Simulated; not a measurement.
Single-point calculation, with input and output: GaN (part 2 of 2)

Continued. System: GaN (32 atoms in the cell). Method: DFT PBE, scalar-relativistic, plane waves, PAW, no spin polarisation; cutoff 420 eV, 3×3×3 k-mesh, Gaussian smearing of 0.01 eV. The structure derives from a Materials Project entry. It belongs to a series of runs on one base structure; here: the perfect crystal in a cell of 32 atoms.

Output, continued
```
  k-point 1: bands = ["-6.2797", "-5.9004", "-5.7209", "-5.7209", "-5.7209", "-5.7209", "-5.6057", "-5.6057", "-5.5897", "-5.5897", "-5.5897", "-5.5897", "-5.5493", "-5.5460", "-5.5460", "-5.5256", "-4.2080", "-4.1993", "-4.1575", "-4.1554", "-4.1478", "-4.1429", "-4.1429", "-4.1429", "-4.1429", "-4.1319", "-4.1319", "-4.1319", "-4.1319", "-4.1250", "-4.1240", "-4.1210", "-4.1210", "-4.1207", "-4.1207", "-4.1207", "-4.1207", "-4.1036", "-4.1036", "-4.0820",
      "-4.0820", "-4.0754", "-4.0754", "-4.0754", "-4.0754", "-4.0234", "-4.0042", "-4.0042", "-3.9883", "-3.9883", "-3.9840", "-3.9764", "-3.9699", "-3.9681", "-3.9681", "-3.9666", "-3.9666", "-3.9666", "-3.9666", "-3.9562", "-3.9536", "-3.9534", "-3.9534", "-3.9534", "-3.9534", "-3.9447", "-3.9312", "-3.9195", "-3.9134", "-3.9134", "-3.9134", "-3.9134", "-3.9072", "-3.9072", "-3.9072", "-3.9072", "-3.9025", "-3.9025", "-3.8837", "-3.8774",
      "-3.8774", "-3.7220", "-3.2436", "-3.2436", "-3.2436", "-3.2436", "-2.7779", "-2.7779", "-2.4552", "-2.4552", "-2.4544", "-2.4544", "-2.4544", "-2.4544", "-2.1911", "-2.1312", "3.1628", "3.1628", "3.1628", "3.1628", "3.3788", "3.5051", "3.6437", "3.6437", "4.0104", "4.0104", "4.1017", "4.1017", "4.1017", "4.1017", "5.0738", "5.5471", "5.6676", "6.1699", "6.1699", "6.1699", "6.1699", "6.2025", "6.2025", "6.4837",
      "6.4837", "6.6571", "6.6571", "6.8681", "7.3840", "7.3840", "7.3840", "7.3840", "7.4440", "7.4440", "7.4885", "7.5609", "7.6244", "7.7009", "7.7009", "7.7009", "7.7009", "8.2928", "8.2928", "8.2928", "8.2928", "8.7900", "8.8480", "9.1562", "12.1365", "13.3945", "13.3945", "13.4929", "13.8419", "14.4357", "14.4357", "14.4357", "14.4357", "14.9077", "15.0880", "15.0880", "15.6600", "15.6600", "15.6600", "15.6600",
      "16.1717", "16.1717", "16.2466", "16.2466", "16.2466", "16.2466", "16.4393", "16.6462", "16.6462", "16.8607", "17.1728", "17.1728", "17.1728", "17.1728", "17.7288", "18.5582"]
  k-point 2: bands = ["-6.0019", "-6.0019", "-6.0019", "-5.7897", "-5.6233", "-5.6233", "-5.6233", "-5.6181", "-5.6181", "-5.6181", "-5.5483", "-5.5483", "-5.5483", "-5.5483", "-5.5483", "-5.5483", "-4.1750", "-4.1750", "-4.1750", "-4.1618", "-4.1618", "-4.1618", "-4.1551", "-4.1551", "-4.1380", "-4.1380", "-4.1380", "-4.1127", "-4.1127", "-4.1127", "-4.1127", "-4.1127", "-4.1127", "-4.1076", "-4.1076", "-4.1076", "-4.0961", "-4.0961", "-4.0961", "-4.0486",
      "-4.0486", "-4.0486", "-4.0404", "-4.0404", "-4.0404", "-4.0404", "-4.0404", "-4.0404", "-4.0233", "-4.0233", "-4.0233", "-3.9862", "-3.9862", "-3.9862", "-3.9761", "-3.9761", "-3.9761", "-3.9761", "-3.9761", "-3.9761", "-3.9535", "-3.9535", "-3.9535", "-3.9205", "-3.9205", "-3.9205", "-3.9173", "-3.9173", "-3.8974", "-3.8974", "-3.8974", "-3.8974", "-3.8974", "-3.8974", "-3.8909", "-3.8909", "-3.8909", "-3.8844", "-3.8844", "-3.8844",
      "-3.8782", "-3.8782", "-3.8782", "-3.4166", "-2.9592", "-2.9592", "-2.9592", "-2.5932", "-2.5932", "-2.5932", "-2.2566", "-2.2566", "-2.2566", "-2.2566", "-2.2566", "-2.2566", "2.9287", "2.9287", "2.9287", "3.4385", "3.4385", "3.4385", "3.4385", "3.4385", "3.4385", "3.9804", "4.1423", "4.1423", "4.1423", "5.6825", "5.6825", "5.6825", "5.6825", "5.6825", "5.6825", "5.9109", "5.9109", "5.9109", "6.8137", "6.8137",
      "6.8137", "7.0270", "7.0270", "7.0270", "7.0304", "7.0304", "7.0304", "7.0304", "7.0304", "7.0304", "7.3777", "7.3777", "7.3777", "7.8289", "7.8289", "7.8289", "8.5100", "8.5100", "8.5100", "8.5126", "8.5126", "8.6516", "8.6516", "8.6516", "13.2342", "13.2342", "13.2342", "13.5214", "14.1779", "14.1779", "14.1779", "14.6945", "14.6945", "14.6945", "14.6945", "14.6945", "14.6945", "14.7990", "14.7990", "14.7990",
      "16.4925", "16.4925", "16.4925", "16.7289", "16.7289", "16.7289", "16.8189", "16.8189", "16.8189", "16.8189", "16.8189", "16.8189", "17.7283", "17.7330", "17.7330", "17.7330"]
  k-point 3: bands = ["-6.1186", "-5.8032", "-5.8032", "-5.8032", "-5.8032", "-5.6617", "-5.6617", "-5.6617", "-5.6617", "-5.6363", "-5.5350", "-5.5350", "-5.5350", "-5.5350", "-5.5221", "-5.5221", "-4.1640", "-4.1640", "-4.1454", "-4.1454", "-4.1454", "-4.1454", "-4.1359", "-4.1359", "-4.1359", "-4.1359", "-4.1214", "-4.1214", "-4.1214", "-4.1214", "-4.1075", "-4.1075", "-4.1075", "-4.1075", "-4.1057", "-4.1048", "-4.1048", "-4.1048", "-4.1048", "-4.1046",
      "-4.1046", "-4.1001", "-4.0574", "-4.0574", "-4.0574", "-4.0574", "-4.0416", "-4.0416", "-4.0299", "-4.0299", "-4.0299", "-4.0299", "-4.0258", "-4.0258", "-3.9432", "-3.9432", "-3.9432", "-3.9432", "-3.9431", "-3.9431", "-3.9395", "-3.9245", "-3.9245", "-3.9245", "-3.9245", "-3.9192", "-3.9047", "-3.9047", "-3.9047", "-3.9047", "-3.9039", "-3.9039", "-3.9039", "-3.9039", "-3.9038", "-3.9038", "-3.9038", "-3.9038", "-3.9000", "-3.9000",
      "-3.8840", "-3.6077", "-3.6077", "-3.6077", "-3.6077", "-3.1686", "-2.7353", "-2.7353", "-2.7353", "-2.7353", "-2.1048", "-2.1048", "-2.1048", "-2.1048", "-2.0445", "-2.0445", "2.6820", "2.6820", "2.6820", "2.6820", "3.5145", "3.5145", "3.5927", "3.5927", "3.5927", "3.5927", "4.6227", "5.3064", "5.3064", "5.3064", "5.3064", "5.4186", "5.4186", "5.4186", "5.4186", "5.9226", "5.9226", "5.9331", "5.9331", "6.6145",
      "6.6145", "6.6145", "6.6145", "7.0857", "7.1948", "7.1948", "7.5075", "7.5075", "7.5075", "7.5075", "7.8186", "7.8186", "7.8186", "7.8186", "8.0468", "8.0468", "8.0468", "8.0468", "8.2893", "8.2893", "8.2893", "8.2893", "8.4756", "8.4756", "12.9372", "13.4385", "14.0125", "14.0125", "14.0125", "14.0125", "14.1111", "14.1111", "14.1111", "14.1111", "14.4910", "14.4910", "15.5365", "15.5365", "15.5365", "15.5365",
      "16.0191", "16.6974", "16.6974", "16.6974", "16.6974", "16.9110", "16.9110", "16.9687", "16.9687", "16.9687", "16.9687", "17.4367", "17.4367", "17.4367", "17.4367", "17.5375"]
```

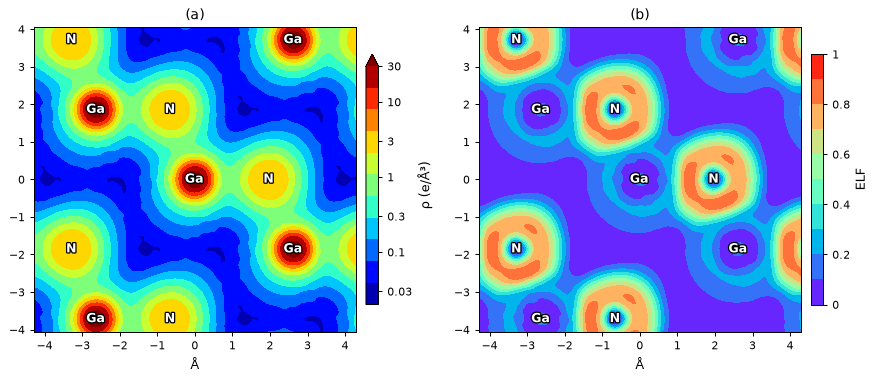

Figure 1. (a) valence electron density; (b) electron localisation function on the (100) plane of the calculation cell. The section cuts through Ga and N sites. Ga–N (1.97 Å): the density is about 0.74 e/Å³ at the midpoint; the ELF is about 0.50 at the midpoint. Away from the nuclei the density in this plane falls to 0.01 e/Å³ at its lowest. The fields are those of the smooth PAW valence density.

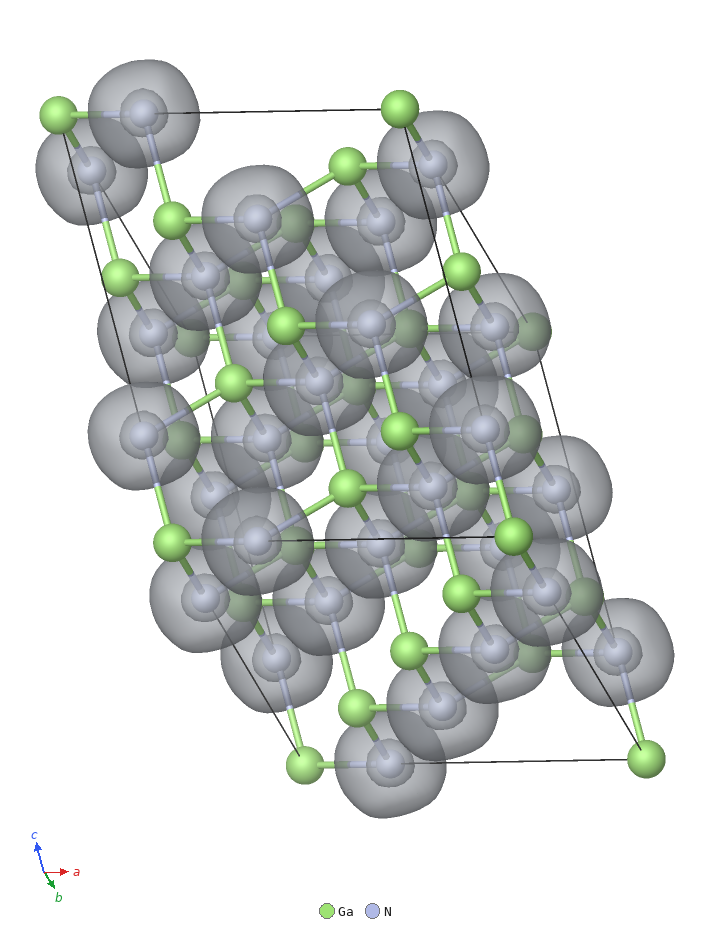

Figure 2. Isosurface of the electron localisation function at 0.65 (grey), seen at an oblique angle. Only the valence region is drawn (cores and ρ < 0.01 e/Å³ removed). Sticks mark near contacts. The outline is the calculation cell. Profiles from the grid: Ga–N (1.97 Å): the ELF is about 0.50 at the midpoint.

Key numbers

| quantity | value |
| --- | --- |
| outcome | converged |
| space group (tolerance 0.01 Å) | F-43m (216) |
| electrons treated | 288 |
| free energy | −66686.5232 eV |
| Fermi energy | 10.009 eV |
| gap on the k-point mesh | 1.54 eV |
| pressure | −0.01 GPa |
| largest force (length of the vector) | under 0.001 eV/Å |
| wall time | 13 s (CPU time 43 s) |
| peak memory | 1.3 GiB |

Hardware: 4 threads of Arm Neoverse V1. The host was shared, and the program was a development build.
